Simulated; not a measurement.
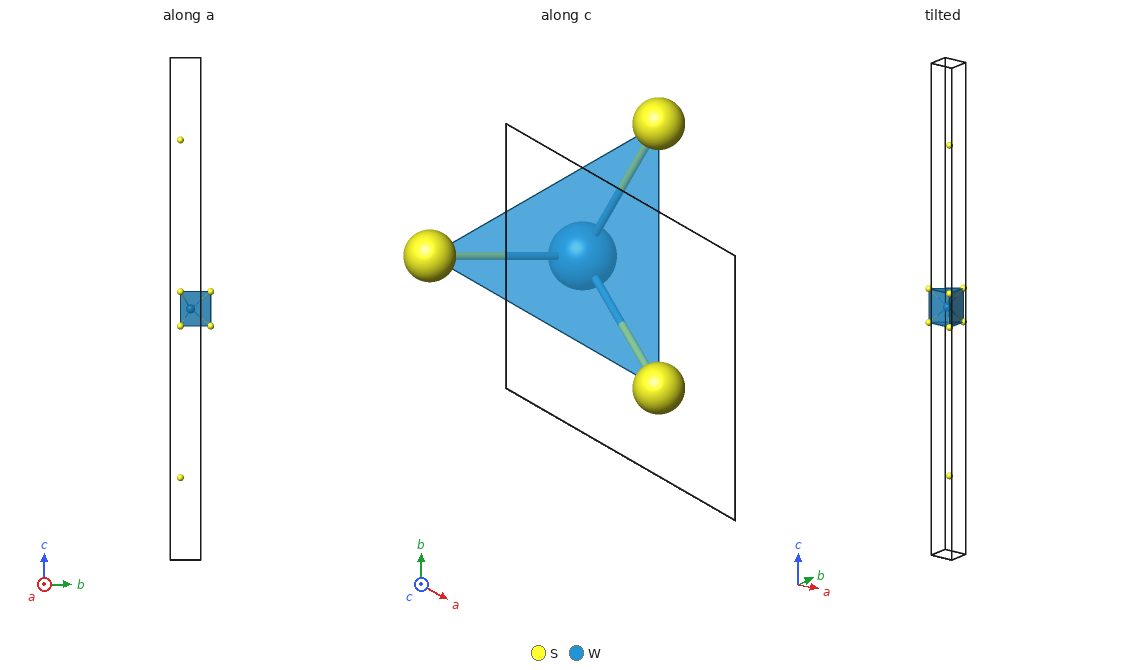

The image is a polyhedral drawing of a crystal, viewed along the a axis, along the c axis and slightly off an axis. The parallelepiped is the simulation cell. Some neighbours outside the box are added.

The stoichiometry is WS4. It has 5 atoms to the cell (1 W, 4 S). The polyhedra are WS6 trigonal prisms; they share edges. Each W atom is coordinated by six S in a trigonal prismatic arrangement. S takes two kinds of site: 2i with no bonds drawn; 2i with three W in a trigonal pyramidal arrangement. Some metal-metal contacts may not be counted. The contacts within bonding distance build WS2 layers parallel to (001); some S atoms stand without bonds in the drawing.

The initial geometry was a structure based on an entry of the Materials Project, from which, or from its relaxed cell, a slab was cut. Earlier steps of the study, as a rule a relaxation of our own, may have changed the cell and positions, so they can lie some per cent off the listed ones. It was the input of a calculation with the program.

Run time: the PBE single point behind this (5 atoms in its input) took 55 s of wall time on one thread of virtual AMD Turin (Zen 5), with a peak memory of 0.58 GiB. The host was shared with other jobs. The program was a development build.
